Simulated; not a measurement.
## Ti2O: 8 runs along one coordinate

System: Ti2O (C2/m, 3 atoms in the cell).
Method: DFT r2SCAN+U, scalar-relativistic, plane waves, PAW, Ueff = 4 eV on Ti d, no spin polarisation.

The 8 runs differ only in the geometry, by a shift of atoms along one path in a fixed cell. The shift s is measured from run 5: Ti1 moves along the Cartesian direction (0.00, −1.00, 0.00), and Ti2 with it in fixed proportion. The structure derives from an entry of the Crystallography Open Database.

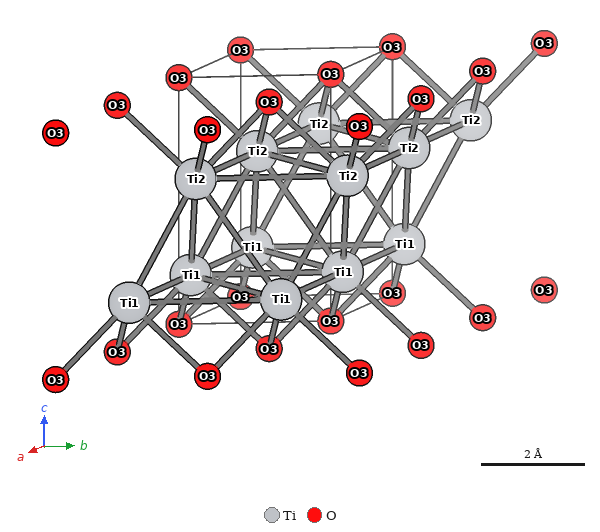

Figure 1. The structure of run 5 (ball-and-stick view of the cell of the calculation, repeated 3 × 2 × 1, seen slightly off an axis; atoms are numbered from 1 in the order of the input). An atom can appear more than once, as a periodic image.

## Input of run 5
```yaml
crystal:
  lattice:
    - [2.9688146624, 0.0, 0.0]
    - [-1.4844073312, 2.5710689168, 0.0]
    - [0.0, 0.0, 4.8887404327]
  atoms:
    - { symbol: Ti, position: [0.6763902489, 0.3527804978, 0.2707615662] }
    - { symbol: Ti, position: [0.3236097511, 0.6472195022, 0.7292384338] }
    - { symbol: O, position: [0.0, 0.0, 0.0] }
basis:
  ecutwfc: 500
kpoints:
  mp_grid: { grid: [18, 18, 10] }
hamiltonian:
  xc: r2scan
  hubbard: { sites: [{ species: Ti, l: d, u_eff: 4.0 }] }
scf:
  occupations: { method: gaussian, width: 0.15 }
output:
  forces: true
  stress: true
  eigenvalues: true
```

Command:
```bash
dft run input.yaml --threads 2 --pin off --max-ram 5120MiB --backend cpu --events-out ev --progress --plain --runs-dir out
```

Lattice vectors (Å) and fractional positions of run 5:
```
   2.968815    0.000000    0.000000
  -1.484407    2.571069    0.000000
   0.000000    0.000000    4.888740
Ti  0.676390  0.352780  0.270762
Ti  0.323610  0.647220  0.729238
O   0.000000  0.000000  0.000000
```

Run 6 differs from it as follows:
```diff
-    - { symbol: Ti, position: [0.6763902489, 0.3527804978, 0.2707615662] }
-    - { symbol: Ti, position: [0.3236097511, 0.6472195022, 0.7292384338] }
+    - { symbol: Ti, position: [0.6569430844, 0.3138861689, 0.2707615662] }
+    - { symbol: Ti, position: [0.3430569156, 0.6861138311, 0.7292384338] }
```

## Results, with one run withheld

```tsv
run	shift s of Ti1 (Å)	free energy per atom, from the lowest run given (meV)	pressure (GPa)	force along the path (eV/Å)
1	−0.1500	49.28	3.15	1.611
2	−0.1250	36.86	2.39	1.373
3	−0.1000	26.35	1.76	1.155
4	−0.0500	10.30	0.80	0.785
5	0.0000	0.00	0.23	0.443
6	0.1000	?	?	?
7	0.1500	14.57	0.78	−1.150
8	0.2000	39.09	1.70	−1.792
```

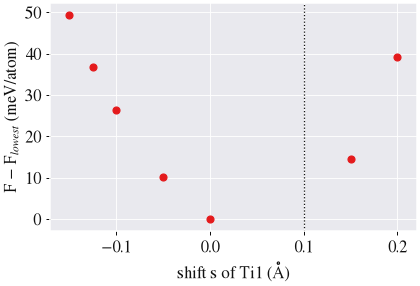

Figure 2. Free energy per atom of the runs given; the dotted line marks run 6.

What should run 6 give?

A cubic polynomial in the coordinate, fitted to the 7 runs given, misses them by at most 0.49 meV per atom. With x = s + 0.0107, it reads F = 1.2915 − 171.79 x + 1393.5 x² + 1274.3 x³ (meV per atom). At run 6 it gives 1.08 meV per atom, and the run itself gives 0.55. The slope of the fit gives a force −dF/ds of −0.551 eV/Å along the path (summed over the atoms that move), and the printed forces give −0.542 eV/Å. The fit has its minimum at s = 0.0465 Å.

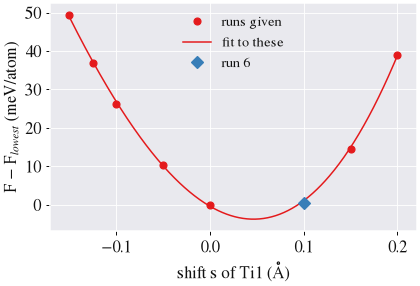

Figure 3. The fit and the withheld run.

## Output, shortened to warnings, some set-up lines, iterations and results (run 6)
```
Basis set: ecut = 500 eV, 965 PW (Γ), exchange–correlation on 96×96×144 points (64 copies of the dense FFT grid, shifted against one another)
Symmetry: 4 space group operations
k-points: 866 of 3240
Initial density: superposition of atomic densities (chi_scale 0.1, normalization cell, long waves of neutral atoms under a Hubbard term (reshape's long-wave potential 0.16 eV rms, cloud 2.26 Å wide))
[...]
SCF iter   1: F=—  HF=-5574.960050 eV  |F-HF|=—  |Δ(HF+E_count)|=         —  Δρ=1.22e-1  dr2=1.25e1  dr2_τ=9.77e-2  ethr=3.10e-3  ⟨swp⟩=4.3  Hψ=62541  notcnv=0
SCF iter   2: F=—  HF=-5573.326131 eV  |F-HF|=—  |Δ(HF+E_count)|=    1.63e0  Δρ=5.03e-2  dr2=3.64e0  dr2_τ=1.22e-1  ethr=3.10e-3  ⟨swp⟩=2.2  Hψ=33091  notcnv=0
SCF iter   3: F=—  HF=-5572.961019 eV  |F-HF|=—  |Δ(HF+E_count)|=   3.65e-1  Δρ=3.03e-2  dr2=1.45e0  dr2_τ=4.50e-2  ethr=3.10e-3  ⟨swp⟩=2.1  Hψ=32860  notcnv=0
SCF iter   4: F=—  HF=-5572.680704 eV  |F-HF|=—  |Δ(HF+E_count)|=   2.80e-1  Δρ=9.46e-3  dr2=7.86e-2  dr2_τ=4.24e-3  ethr=3.10e-3  ⟨swp⟩=2.6  Hψ=25731  notcnv=0
SCF iter   5: F=—  HF=-5572.680760 eV  |F-HF|=—  |Δ(HF+E_count)|=   5.65e-5  Δρ=4.09e-3  dr2=4.27e-3  dr2_τ=5.21e-4  ethr=2.62e-4  ⟨swp⟩=2.0  Hψ=27803  notcnv=0
SCF iter   6: F=—  HF=-5572.684714 eV  |F-HF|=—  |Δ(HF+E_count)|=   3.95e-3  Δρ=1.35e-3  dr2=5.03e-4  dr2_τ=2.88e-5  ethr=1.42e-5  ⟨swp⟩=2.6  Hψ=26599  notcnv=0
SCF iter   7: F=—  HF=-5572.685217 eV  |F-HF|=—  |Δ(HF+E_count)|=   5.03e-4  Δρ=5.95e-4  dr2=6.21e-5  dr2_τ=5.97e-6  ethr=1.68e-6  ⟨swp⟩=2.4  Hψ=27383  notcnv=0
SCF iter   8: F=—  HF=-5572.685337 eV  |F-HF|=—  |Δ(HF+E_count)|=   1.20e-4  Δρ=2.64e-4  dr2=1.82e-5  dr2_τ=7.21e-7  ethr=2.07e-7  ⟨swp⟩=2.0  Hψ=29419  notcnv=0
SCF iter   9: F=—  HF=-5572.685356 eV  |F-HF|=—  |Δ(HF+E_count)|=   1.86e-5  Δρ=1.03e-4  dr2=3.36e-6  dr2_τ=2.84e-7  ethr=6.05e-8  ⟨swp⟩=2.0  Hψ=29692  notcnv=0
SCF iter  10: F=—  HF=-5572.685356 eV  |F-HF|=—  |Δ(HF+E_count)|=   6.12e-7  Δρ=3.09e-5  dr2=2.36e-7  dr2_τ=1.92e-8  ethr=1.12e-8  ⟨swp⟩=3.0  Hψ=30226  notcnv=0
SCF iter  11: F=-5572.685357 eV  HF=-5572.685357 eV  |F-HF|=6.25e-8  |Δ(HF+E_count)|=   3.16e-7  Δρ=1.67e-5  dr2=4.04e-8  dr2_τ=5.40e-9  ethr=3.33e-10  ⟨swp⟩=7.8  Hψ=77003  …
SCF 1 converged in 11 iterations: F = -5572.685357 eV  dr2 = 4.04e-8
SCF converged after 11 iterations
Free energy (F): -5572.685357 eV
Harris-Foulkes:  -5572.685357 eV  (|F-HF|=6.25e-8)
Internal energy: -5572.671226 eV  (E = F + TS)
E sigma→0 (E₀):  -5572.678292 eV
Entropy (-TS):   -0.014130 eV (-4.710 meV/atom)
Fermi energy:    15.606493 eV
--- Per-component energies (eV) ---
  E_band       = -302.258949
  E_kinetic    = 722.444635
  E_local      = -1769.908681  (includes V_loc(G=0)·N_el)
  E_nonlocal   = 59.597909
  E_hartree    = 712.139333
  E_xc         = -261.124716
  E_vxc        = -373.383562  (∫ρ·V_xc dr)
  E_hubbard    = 7.858084  (on-site DFT+U / exact-exchange correction)
  E_vhub       = 4.691891  (the Hubbard potential's part of the band-sum identity)
  E_paw        = -2272.090049  (= ΣΔE_a)
  E_vpaw       = -394.725056  (= ΣTr[D̂ρ^β])
  E_aug_tail   = 0.001263  (compensation charges beyond the density's cutoff)
  E_vtau       = 24.743239  (kinetic-family band-sum trace: ∫τ·v_τ [+ j·A + Jᵃ·Aᵃ] dr)
  E_ewald      = -2771.050150
  E_core_change = -0.538855  (= ΣΔE_core)
  E_smearing   = -0.014130  (= −TS)
  E_closure    = 0.000000  (closes the sum)
  Σ components = -5572.685357   (vs F -5572.685357, Δ=0.00e0)
--- Forces (eV/Å), atoms counted from 1 ---
  atom   1  Ti     0.00000000     0.27099039    -0.02383321
  atom   2  Ti     0.00000000    -0.27099039     0.02383321
  atom   3  O      0.00000000     0.00000000     0.00000000
  max |Σ_I F_I| component: 0.00e0 eV/Å
--- Stress (GPa, compression-positive) ---
       -0.812271       0.000000       0.000000
        0.000000       1.075151       0.031839
        0.000000       0.031871       0.406571
  P = ⅓ Tr σ = 0.2232 GPa (2.232 kbar)
Occupation matrices written to [file]
```

Cost: 8 timed runs behind this (r2SCAN+U single point; inputs of 3 atoms) needed 27 to 33 s of wall time each (median 32 s), on 2 threads of Intel Xeon 6975P-C (Granite Rapids). The hosts were shared, so the times are rough. The program was a development build.
